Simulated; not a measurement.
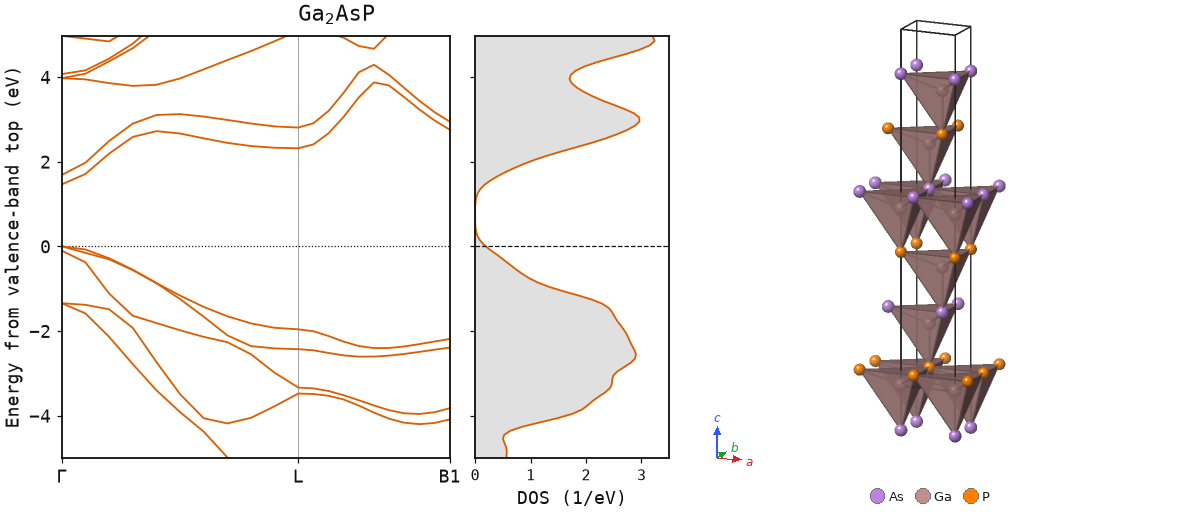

Band structure and density of states, beside the structure. Energies are counted from the top of the valence band. The DOS curve is built from the levels of the k mesh with Gaussians 0.55 eV wide, which also blur the band edges; ripples of that width can come from the mesh.

Calculation on Ga₂AsP, space group R3m (No. 160), 4 atoms in the primitive cell; a = 3.930 Å, c = 19.252 Å (hexagonal axes).

Computed with an electronic-structure code: r2SCAN, all-electron LAPW, no spin polarisation, no spin-orbit coupling, 8×8×8 k mesh, Fermi-Dirac smearing of 0.05 eV.

**Is there a gap? Give its size, its kind and where the band edges lie.**

The bands leave a gap. The gap along this path is 1.46 eV and direct: both edges lie at Γ.

**What are the direct gaps at B1, Γ and L?**

The direct gaps are 4.95 eV at B1, 1.46 eV at Γ and 4.28 eV at L.

**How many bands meet at the valence-band top?**

Two bands meet at the valence-band top at Γ: it is doubly degenerate (spin aside). The next level lies only 0.10 eV lower.

Spin-orbit coupling is left out, which matters for As. LDA, GGA and most meta-GGA functionals understate gaps. The cell comes from a database of computed structures, and whether it is the stable form of this composition wasn't checked. In reduced coordinates of the cell that was run, L is (0.5, 0, 0) and B1 is (0.5, 0.188, −0.188).

Timing: the r2SCAN band structure behind this (4 atoms in its input) took 70 s (wall time) on 2 threads of Intel Xeon Platinum 8259CL (Skylake/Cascade Lake), with a peak memory of 0.83 GiB. Launch command: `dft run input.yaml --threads 2 --pin off --max-ram 6144MiB --backend cpu --events-out ev --progress --plain --runs-dir out`. The host was shared, so the time is rough. The program was a development build.
